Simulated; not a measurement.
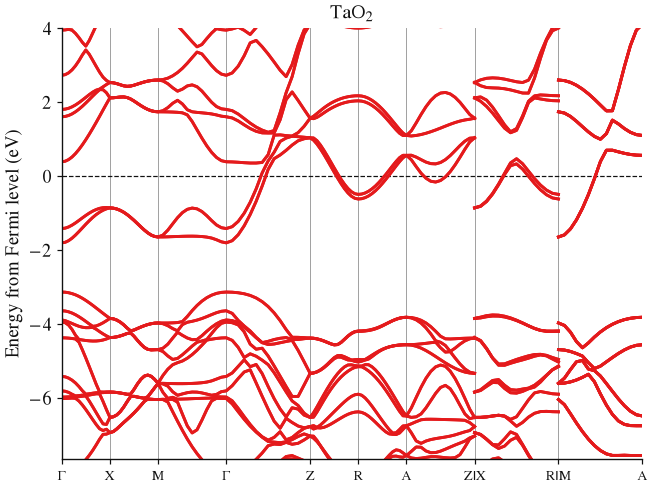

Band structure. Energies are counted from the Fermi level.

System: TaO2, space group P4_2/mnm (No. 136), 6 atoms in the cell.

```cif
data_structure
_symmetry_space_group_name_H-M 'P4_2/mnm'
_symmetry_Int_Tables_number 136
_cell_length_a 5.0071
_cell_length_b 5.0071
_cell_length_c 2.8761
_cell_angle_alpha 90.000
_cell_angle_beta 90.000
_cell_angle_gamma 90.000
_cell_volume 72.11
loop_
_atom_site_label
_atom_site_type_symbol
_atom_site_symmetry_multiplicity
_atom_site_Wyckoff_symbol
_atom_site_fract_x
_atom_site_fract_y
_atom_site_fract_z
_atom_site_occupancy
Ta1 Ta 2 b 0.50000 0.50000 0.00000 1
O1 O 4 f 0.78528 0.78528 0.00000 1
```

Level of theory: PBEsol, built-in PAW, spin-orbit coupling, no magnetisation, 6×6×9 k mesh, 420 eV cutoff, Fermi-Dirac smearing of 0.05 eV.

> Is there a gap at the Fermi level?

A metal: 4 spinor bands cross the Fermi level along this path (the two partners of a degenerate pair count as two).

> Which levels at Γ lie nearest to the Fermi level?

At Γ the nearest levels lie 1.42 eV below and 0.38 eV above the Fermi level.

The PAW data sets were made with another functional. The k mesh is thin for a metal, so its Fermi level is uncertain. The cell is at −9 GPa in this functional. The cell comes from a database of computed structures, and whether it is the stable form of this composition wasn't checked.

A run of the PBEsol band structure with spin-orbit coupling behind this (6 atoms in its input) took 2.6 min (wall time) on 2 threads of Arm Neoverse N1, with a peak memory of 0.81 GiB. Launch command: `dft run input.yaml --threads 2 --pin off --max-ram 5632MiB --backend cpu --events-out ev --progress --plain --runs-dir out`. The host was shared, and the program was a development build.
